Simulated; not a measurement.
## Electronic structure of MgO in real space

Input

```
crystal:
  lattice:
    - [3.3152851939, 0.0, 0.0]
    - [-1.657642597, 2.8711211987, 0.0]
    - [0.0, 0.0, 10.2430960635]
  atoms:
    - { symbol: Mg, position: [0.2072506661, 0.6666666667, 0.0031594155] }
    - { symbol: Mg, position: [0.4594160006, 0.6666666667, 0.5031594155] }
    - { symbol: Mg, position: [0.5923116062, 0.3333333333, 0.2531594155] }
    - { symbol: Mg, position: [0.7410217271, 0.3333333333, 0.7531594155] }
    - { symbol: O, position: [0.2541581884, 0.6666666667, 0.1991405845] }
    - { symbol: O, position: [0.4125084782, 0.6666666667, 0.6991405845] }
    - { symbol: O, position: [0.7837615447, 0.3333333333, 0.4491405845] }
    - { symbol: O, position: [0.5495717886, 0.3333333333, 0.9491405845] }
basis:
  ecutwfc: 520.0
kpoints:
  mp_grid: { grid: [9, 9, 4] }
hamiltonian:
  xc: pbe
  pseudopotentials: { kind: paw, paw: { folder: soft_1 } }
scf:
  occupations: { method: gaussian, width: 0.05 }
output:
  forces: true
  stress: true
  eigenvalues: true
  write_density: true
  write_potential: true
  elf: true
  volumetric_format: npy
```

Run with:

```sh
dft run input.yaml --threads 2 --pin off --max-ram 4096MiB --backend cpu --events-out ev --progress --plain --runs-dir out
```

Below, planes, directions and counts refer to the conventional cell (a = 5.74 Å, b = 3.32 Å, c = 10.24 Å, α = 90.00°, β = 90.00°, γ = 90.00°).

Space group Cc; a point of a scan over the structure, not its minimum; a cell that goes back to a database of computed crystals (as listed there, or changed since), not necessarily the ambient phase; not relaxed (largest force 0.7 eV/Å); PAW files of the earlier set (soft_1).

The calculation used DFT PBE, scalar-relativistic, plane waves, PAW.

Core electrons are frozen (PAW), and the valence fields are smoothed inside the atomic spheres.

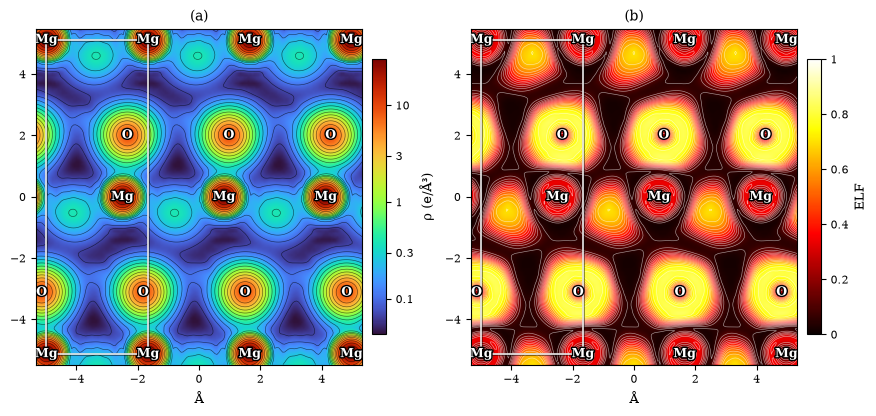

Figure 1. (a) valence pseudo-density; (b) electron localisation function on the (100) plane of the conventional cell.

What does the map show?

Answer. The plane passes through Mg and O nuclei. Mg–O (2.01 Å): ρ at the midpoint is about 0.43 e/Å³; the ELF peaks at about 0.85 in the valence shell of O, 0.7 Å from its nucleus, and is about 0.40 at the midpoint; a largely ionic contact. Between the atoms the lowest density in this plane is 0.04 e/Å³.

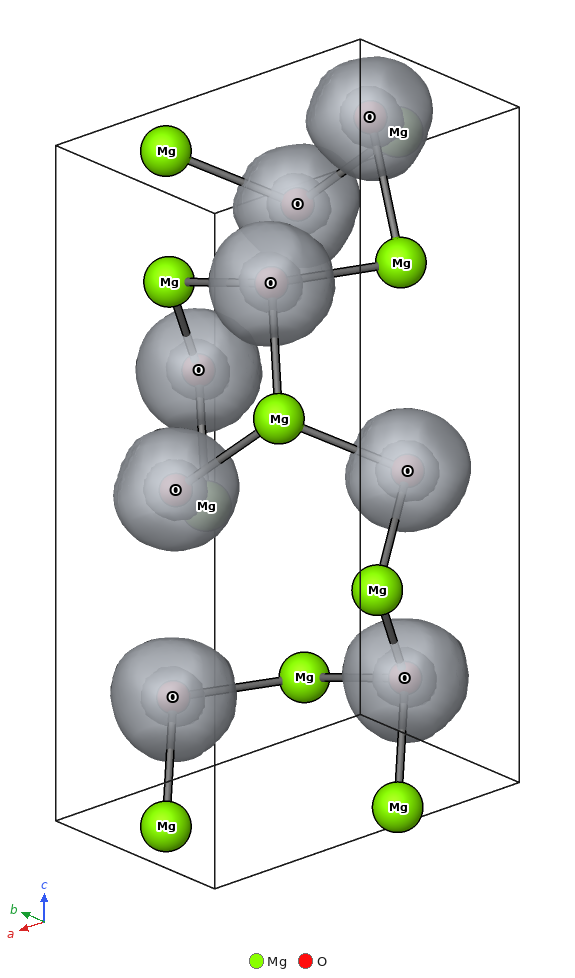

Figure 2. Isosurface of the ELF at 0.75 (grey), seen at an oblique angle. Only the valence region is drawn (cores and ρ < 0.01 e/Å³ removed). Sticks mark near contacts.

Describe the localisation domains.

Answer. The ELF exceeds this value in eight regions wrapped around O (the valence shell of each), counted in one cell of 16 atoms. Regions shared between cells count once. Profiles from the grid: Mg–O (1.97 Å): the ELF peaks at about 0.80 in the valence shell of O, 0.7 Å from its nucleus, and is about 0.35 at the midpoint: a closed-shell, largely ionic contact.

Does the calculation make it a metal, or give it a gap?

Answer. It is gapped, with a Kohn–Sham gap of 3.0 eV at the computed k-points, an upper bound to the gap of this method.

Timing: the PBE single point behind this (8 atoms in its input) needed 54 s of wall time on 2 threads of Arm Neoverse N1, with a peak memory of 0.58 GiB. The host was shared, so the time is rough. The program was a development build.
